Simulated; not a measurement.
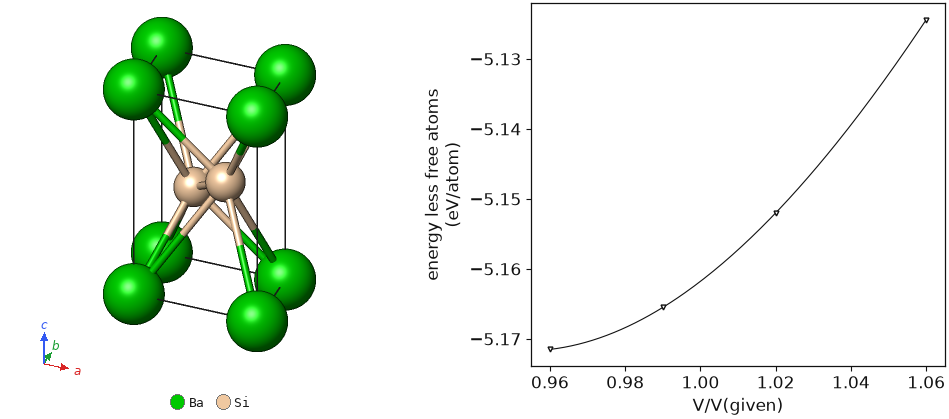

The figure shows the energy less free atoms against V/V(given) for BaSi₂, space group P-3m1 (No. 164). The conventional cell is drawn beside the plot.

Structure:
```yaml
crystal:
  lattice:
    - [4.04700, 0.00000, 0.00000]
    - [-2.02350, 3.50480, 0.00000]
    - [0.00000, 0.00000, 5.33000]
  atoms:
    - { symbol: Ba, position: [0.00000, 0.00000, 0.00000] }
    - { symbol: Si, position: [0.33333, 0.66667, 0.43200] }
    - { symbol: Si, position: [0.66667, 0.33333, 0.56800] }
```

Calculation: periodic Kohn-Sham DFT of a crystal at fixed atoms, scaled to the stated factor times the given cell; pressure positive in compression, energy less spherical unpolarised free atoms. Level: LDA.

method all-electron LAPW; relativity scalar; k mesh 12×12×8; occupations Fermi–Dirac; smearing width 0.08 eV; basis error target 1 (meV/atom); nucleus Gaussian.

V(given) is 25.20 Å³/atom.

From this curve and the settings, what does the calculation give for the pressure at the same points?

The pressure falls from −0.377 GPa at V/V(given) 0.96 to −5.126 GPa at 1.06.

| V/V(given) | pressure (GPa) |
| --- | --- |
| 0.96 | −0.377 |
| 0.99 | −2.111 |
| 1.02 | −3.567 |
| 1.06 | −5.126 |

Note: no spin-orbit coupling on heavy atoms; the volumes run don't bracket the minimum of the energy, so any equilibrium value is extrapolated; shape and atomic fractions are frozen while scaling, which makes layered, chain and framework solids too stiff.

Cost: 4 timed runs behind this (inputs of 3 atoms) took 51 to 57 s of wall time each, on one thread of Arm Neoverse V1. Launch command: `dft run input.yaml --threads 1 --pin off --max-ram 4096MiB --backend cpu --events-out ev --progress --plain --runs-dir out`. The hosts were shared, and the program was a development build.
